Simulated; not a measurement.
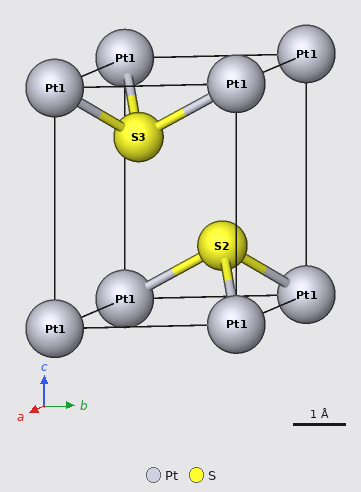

**Figure 1.** The structure (ball-and-stick view of the cell of the calculation, seen slightly off an axis; atoms are numbered from 1 in the order of the input). Near neighbours in the crystal (not all of them lie inside the picture): Pt has 6 S at 2.38 Å; S has 3 Pt at 2.38 Å.

## Single-point calculation, with input and output: PtS$_{2}$

PtS$_{2}$ (P-3m1, 3 atoms in the cell), computed with DFT, PBEsol, plane waves, PAW, no spin polarisation.

The structure derives from an entry of the Crystallography Open Database. Some settings of this run were made unusual or wrong on purpose. Figures and captions count atoms from 1; the log counts them from 0 in places.

**Log**
```
Warning: crystal.symmetry: narrowed to the stabiliser of the k-point mesh — unitary ops 12 → 2; excluded 10 operations that carry a point of the 12×11×9 mesh (shift [0, 0, 0]) off the mesh (the run samples exactly the mesh kpoints.mp_grid names, as under crystal.symmetry.detect: false, and its converged state has the mesh's symmetry, not the crystal's; ε∞, the Born charges and the force constants of a linear response (`dielectric:` by the response, `phonons.method: dfpt`) are averaged over those of the crystal's operations that the state keeps within a tolerance, where `mesh_tensors`, `unaveraged_element` or `gamma_mean_max_change_ev_ang2` stands beside them; a row that `dielectric.field_direction` solves alone is averaged likewise, with nothing beside; a Γ-centred mesh of equal divisions is mapped onto itself by every operation and keeps the whole group, as does a half-shifted one under kpoints.further_shifts: images)
Engine: dft, aarch64-unknown-linux-gnu
Pseudopotentials: kind: paw
Pseudopotential: Pt, paw, valence charge 18, recommended cutoff 420 eV (normal), Pt.paw
Pseudopotential: S, paw, valence charge 6, recommended cutoff 420 eV (normal), S.paw
Functional definition: PBEsol
  exchange = pbesol_x
  correlation = pbesol_c
Crystal: 3 atoms, lattice volume = 52.669 Å³
Basis set: ecut = 420 eV, 1005 PW (Γ), exchange–correlation on 48×48×64 points (8 copies of the dense FFT grid, shifted against one another)
Bands: 19, of which v1, the nominal top of the filled ones, is band 15 counted from 1 (14 counted from 0)
Symmetry: 2 space group operations
k-points: 595 of 1188
Non-local potential: Pt, projectors of the file, l = 0: 3, l = 1: 2, l = 2: 2, l = 3: 1
Non-local potential: S, projectors of the file, l = 0: 2, l = 1: 2, l = 2: 2
PAW form: soft (Blöchl's): semilocal exchange-correlation on the pseudo side does not see the compensation charge
PAW frozen core: Pt, regenerated for the run's functional, and the local potential with it (the file was generated under x = pbe(κ = 0.804, μ = 0.2195149727645171), c = pbe(β = 0.06672455060314922))
PAW frozen core: S, regenerated for the run's functional, and the local potential with it (the file was generated under x = pbe(κ = 0.804, μ = 0.2195149727645171), c = pbe(β = 0.06672455060314922))
PAW one-centre angular grid: Pt, 590 points (default); XC on 64 Gauss nodes
PAW one-centre angular grid: S, 110 points (default); XC on 64 Gauss nodes
Initial density: superposition of atomic densities (neutral atoms: chi_scale 0, normalization atom), corrected by the library's trained network
Initial wavefunctions: pseudopotential atomic-orbital guess
Functional: x = pbesol(κ = 0.804, μ = 0.12345679012345678), c = pbesol(β = 0.046)
SCF iter   1: F=—  HF=-14154.885009 eV  |F-HF|=—  |Δ(HF+E_count)|=         —  Δρ=4.43e-3  dr2=1.15e-2  ethr=1.77e-3  ⟨swp⟩=6.0  Hψ=58682  notcnv=0
preconditioner: auto → Resta (q_TF=auto, 2.484 Å⁻¹)  ε∞=7.2  [insulator: Δε(μ)=0.226 eV  Ē_g=9.664 eV  σ=0.020 eV  W_gap=1.00  n_scr=20 (ndim 8)  ℏωp=24.0 eV  f_vac=0.007  D(μ)=0.00/eV (n_scr^D=0)  ε∞_Penn≈7.2]
SCF iter   2: F=—  HF=-14154.883659 eV  |F-HF|=—  |Δ(HF+E_count)|=   1.35e-3  Δρ=2.51e-3  dr2=4.11e-3  ethr=3.82e-5  ⟨swp⟩=2.0  Hψ=20982  notcnv=0
SCF iter   3: F=—  HF=-14154.882902 eV  |F-HF|=—  |Δ(HF+E_count)|=   7.57e-4  Δρ=3.96e-4  dr2=5.42e-5  ethr=1.37e-5  ⟨swp⟩=2.0  Hψ=20188  notcnv=0
SCF iter   4: F=—  HF=-14154.882958 eV  |F-HF|=—  |Δ(HF+E_count)|=   5.60e-5  Δρ=1.20e-4  dr2=7.75e-6  ethr=1.81e-7  ⟨swp⟩=2.4  Hψ=17785  notcnv=0
SCF iter   5: F=—  HF=-14154.882963 eV  |F-HF|=—  |Δ(HF+E_count)|=   4.64e-6  Δρ=2.29e-5  dr2=3.00e-7  ethr=2.58e-8  ⟨swp⟩=2.1  Hψ=16498  notcnv=0
SCF iter   6: F=-14154.882963 eV  HF=-14154.882963 eV  |F-HF|=8.05e-9  |Δ(HF+E_count)|=   3.62e-7  Δρ=4.18e-6  dr2=1.21e-8  ethr=3.33e-10  ⟨swp⟩=5.0  Hψ=45624  notcnv=0
SCF 1 converged in 6 iterations: F = -14154.882963 eV  dr2 = 1.21e-8
  greatest PAW one-centre occupation: 1.000 electrons in one spin orbital (limit 2), on the Pt atom at site 0 (counted from 0), in its partial waves of l = 0
SCF converged after 6 iterations
Free energy (F): -14154.882963 eV
Harris-Foulkes:  -14154.882963 eV  (|F-HF|=8.05e-9)
Internal energy: -14154.882963 eV  (E = F + TS)
E sigma→0 (E₀):  -14154.882963 eV
Fermi energy:    12.073025 eV
--- Per-component energies (eV) ---
  E_band       = -299.971094
  E_kinetic    = 850.628017
  E_local      = -2870.838935  (includes V_loc(G=0)·N_el)
  E_nonlocal   = 258.855549
  E_hartree    = 1119.696970
  E_xc         = -452.833300
  E_vxc        = -477.545002  (∫ρ·V_xc dr)
  E_paw        = -10484.049203  (= ΣΔE_a)
  E_vpaw       = -300.467673  (= ΣTr[D̂ρ^β])
  E_aug_tail   = 0.000176  (compensation charges beyond the density's cutoff)
  E_ewald      = -2576.753116
  E_core_change = 0.410880  (= ΣΔE_core)
  E_smearing   = -0.000000  (= −TS)
  E_closure    = 0.000000  (closes the sum)
  Σ components = -14154.882963   (vs F -14154.882963, Δ=0.00e0)
--- Forces (eV/Å), atoms counted from 1 ---
  atom   1  Pt     0.00000000     0.00000000     0.00000000
  atom   2  S      0.00003378     0.00011329     0.00328793
  atom   3  S     -0.00003378    -0.00011329    -0.00328793
  max |Σ_I F_I| component: 0.00e0 eV/Å
--- Stress (GPa, compression-positive) ---
        0.037064       0.000087      -0.000474
        0.000087       0.037298      -0.000046
       -0.000474      -0.000046       0.016309
  P = ⅓ Tr σ = 0.0302 GPa (0.302 kbar)
--- Band table (eV; the first three rows and the last of 595) ---
  k-point 0: bands = ["-87.8965", "-42.0998", "-42.0997", "-41.9781", "-3.8934", "-0.5438", "4.4376", "4.8631", "4.8631", "7.7433", "7.7433", "9.5877", "10.4606", "10.4606", "11.9553", "13.4229", "13.4230", "15.6884", "16.9700"]
  k-point 1: bands = ["-87.8965", "-42.0997", "-42.0997", "-41.9781", "-3.8428", "-0.6893", "4.6310", "4.8689", "4.8689", "7.7371", "7.7371", "9.5550", "10.4061", "10.4061", "11.7425", "13.5242", "13.5242", "15.7967", "17.2139"]
  k-point 2: bands = ["-87.8965", "-42.0998", "-42.0997", "-41.9781", "-3.6988", "-1.0494", "4.8837", "4.8837", "5.1288", "7.7222", "7.7222", "9.4324", "10.2764", "10.2764", "11.2608", "13.7822", "13.7822", "16.1258", "17.7729"]
  k-point 594: bands = ["-87.8961", "-42.1201", "-42.1052", "-41.9755", "-1.9358", "-1.5553", "4.1946", "5.5868", "6.1357", "7.5033", "7.8901", "8.2669", "8.4793", "8.5443", "9.5448", "12.9093", "14.0180", "16.9621", "17.8205"]
```

This output came from the following input.

**Input**
```yaml
crystal:
  lattice:
    - [3.5713268686, 1.0e-10, 0.0]
    - [-1.7856634344, 3.0928597934, 0.0]
    - [0.0, 0.0, 4.768275868]
  atoms:
    - { symbol: Pt, position: [0.0, 0.0, 0.0] }
    - { symbol: S, position: [0.3333333333, 0.6666666667, 0.2509462017] }
    - { symbol: S, position: [0.6666666667, 0.3333333333, 0.7490537983] }
basis:
  ecutwfc: 420
kpoints:
  mp_grid: { grid: [12, 11, 9] }
hamiltonian:
  xc: pbesol
scf:
  occupations: { method: gaussian, width: 0.02 }
  max_iter: 75
output:
  forces: true
  eigenvalues: true
  stress: true
```

Run as:
```bash
dft run input.yaml --threads 2 --pin off --max-ram 5632MiB --backend cpu --events-out ev --progress --plain --runs-dir out
```

**Outcome**

| quantity | value |
| --- | --- |
| outcome | converged |
| space group (tolerance 0.01 Å) | P-3m1 (164) |
| electrons treated | 30 |
| free energy | −14154.8830 eV |
| Fermi energy | 12.073 eV |
| gap on the k-point mesh | 0.24 eV |
| pressure | 0.03 GPa |
| largest force (length of the vector) | 0.003 eV/Å |
| hardware | 2 threads of Arm Neoverse V2, 24 GiB of memory available, shared host |
| wall time | 11 s (CPU time 22 s) |
| peak memory | 0.68 GiB |

The input was spoiled on purpose: a mesh that breaks the symmetry (`kpoints.mp_grid.grid`). It hardly changed the energy here: the run converged to that of the sound run within 1 meV per atom. Warnings of the run: the k-point mesh lowers the symmetry that the run can use.
